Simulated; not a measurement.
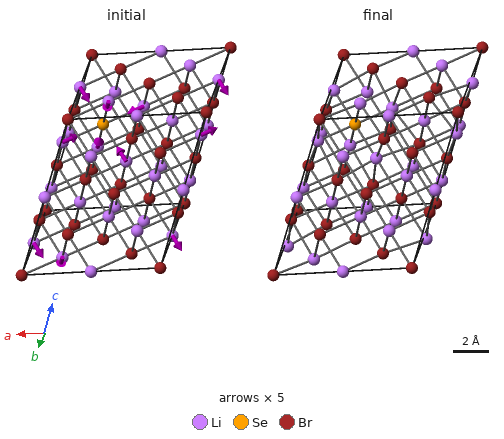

The structure of a defect cell of composition Li$_{16}$SeBr$_{15}$ (cell charge −1) before (left) and after (right) a relaxation, at one scale. The purple arrows give the displacements, 5 times their true length.

The picture is a ball-and-stick view of the cell of the calculation (origin shifted), seen from a free direction.

Case: Se on a Br site (b), charge -1, atoms relaxed at the host's cell.

All numbers below come from an electronic-structure code, DFT PBE, scalar-relativistic, plane waves, PAW.

Input
```yaml
crystal:
  lattice:
    - [5.5088933364, -5.5088933364, -5.5088933364]
    - [-5.5088933364, -5.5088933364, 5.5088933364]
    - [-5.5088933364, 5.5088933364, -5.5088933364]
  atoms:
    - { symbol: Li, position: [0.25, 0.2508705085, 0.5008705085] }
    - { symbol: Li, position: [0.25, 0.5, 0.25] }
    - { symbol: Li, position: [0.25, 0.7491294915, -0.0008705085] }
    - { symbol: Li, position: [0.0008705085, 0.2508705085, 0.75] }
    - { symbol: Li, position: [0.25, 0.0, 0.75] }
    - { symbol: Li, position: [0.0008705085, 0.5, 0.5008705085] }
    - { symbol: Li, position: [0.0, 0.75, 0.25] }
    - { symbol: Li, position: [0.75, 0.25, 0.0] }
    - { symbol: Li, position: [1.0, 1.0, 1.0] }
    - { symbol: Li, position: [0.75, 0.5, 0.75] }
    - { symbol: Li, position: [0.75, 0.75, 0.5] }
    - { symbol: Li, position: [0.5, 0.25, 0.25] }
    - { symbol: Li, position: [0.75, 0.0, 0.25] }
    - { symbol: Li, position: [0.4991294915, 0.5, -0.0008705085] }
    - { symbol: Li, position: [0.4991294915, 0.7491294915, 0.75] }
    - { symbol: Li, position: [0.5, 0.0, 0.5] }
    - { symbol: Se, position: [0.25, 0.5, 0.75] }
    - { symbol: Br, position: [0.25, 0.7502886056, 0.4997113944] }
    - { symbol: Br, position: [0.25, 0.0, 0.25] }
    - { symbol: Br, position: [-0.0002886056, 0.5, 0.0002886056] }
    - { symbol: Br, position: [0.25, 0.2497113944, 0.0002886056] }
    - { symbol: Br, position: [-0.0002886056, 0.7502886056, 0.75] }
    - { symbol: Br, position: [-0.0002886056, -0.0005772112, 0.4997113944] }
    - { symbol: Br, position: [0.75, 0.5, 0.25] }
    - { symbol: Br, position: [-0.0002886056, 0.2497113944, 0.2494227888] }
    - { symbol: Br, position: [0.7505772112, 0.7502886056, 0.0002886056] }
    - { symbol: Br, position: [0.75, 0.0, 0.75] }
    - { symbol: Br, position: [0.5002886056, 0.5, 0.4997113944] }
    - { symbol: Br, position: [0.7494227888, 0.2497113944, 0.4997113944] }
    - { symbol: Br, position: [0.5002886056, 0.7502886056, 0.2505772112] }
    - { symbol: Br, position: [0.5002886056, 0.0005772112, 0.0002886056] }
    - { symbol: Br, position: [0.5002886056, 0.2497113944, 0.75] }
  host:
    lattice:
      - [0.0, 2.7544466682, 2.7544466682]
      - [2.7544466682, 0.0, 2.7544466682]
      - [2.7544466682, 2.7544466682, 0.0]
    atoms:
      - { symbol: Li, position: [0.0, 0.0, 0.0] }
      - { symbol: Br, position: [0.5, 0.5, 0.5] }
total_charge: -1
basis:
  ecutwfc: 420
  xc_grid: 2
kpoints:
  mp_grid: { grid: [2, 2, 2], shift: [0.5, 0.5, 0.5] }
hamiltonian:
  xc: pbe
scf:
  occupations: { method: gaussian, width: 0.01 }
output:
  forces: true
  stress: false
  eigenvalues: true
  charged_corrections:
    defect_position: [0.25, 0.5, 0.75]
    epsilon: [[17.5523, 0.0, 0.0], [0.0, 17.5523, 0.0], [0.0, 0.0, 17.5523]]
relax:
  adjacent_minimum: "off"
  f_tol: 0.025
  max_steps: 45
```

Launched with:
```bash
dft run input.yaml --threads 4 --pin off --max-ram 6144MiB --backend cpu --events-out ev --progress --plain --runs-dir out
```

What changed between the two?

After 2 accepted moves (3 points after the start) the energy has fallen by 0.459 eV per cell of the calculation. The largest force component goes from 0.55 to 0.019 eV/Å. 1 step only repeated the SCF at the same geometry. The largest moves, 0.23 Å, are those of Li1, Li3, Li4, Li6, Li14 and Li15. Li6 goes along [1 0 1]. By element the largest moves are Li 0.23 Å, Br 0.04 Å. Se stays in place. The cell doesn't change. Among the contacts that change: Li14–Br24 2.764 → 2.992 Å, Li14–Se17 2.745 → 2.517 Å, Li14–Br21 2.758 → 2.799 Å, Li11–Br22 2.751 → 2.723 Å. Among the angles between lasting bonds that change: Li1–Br28–Li15 89.5° → 78.9°, Br23–Li1–Br28 179.5° → 168.9°, Li1–Br28–Li11 179.7° → 173.8°. Cost: 13 s on 4 threads of Arm Neoverse V2, with other jobs on the host, peak memory 1.2 GiB.

Limits of the set-up: the cell is charged, on a uniform background, and energies carry no finite-size correction.
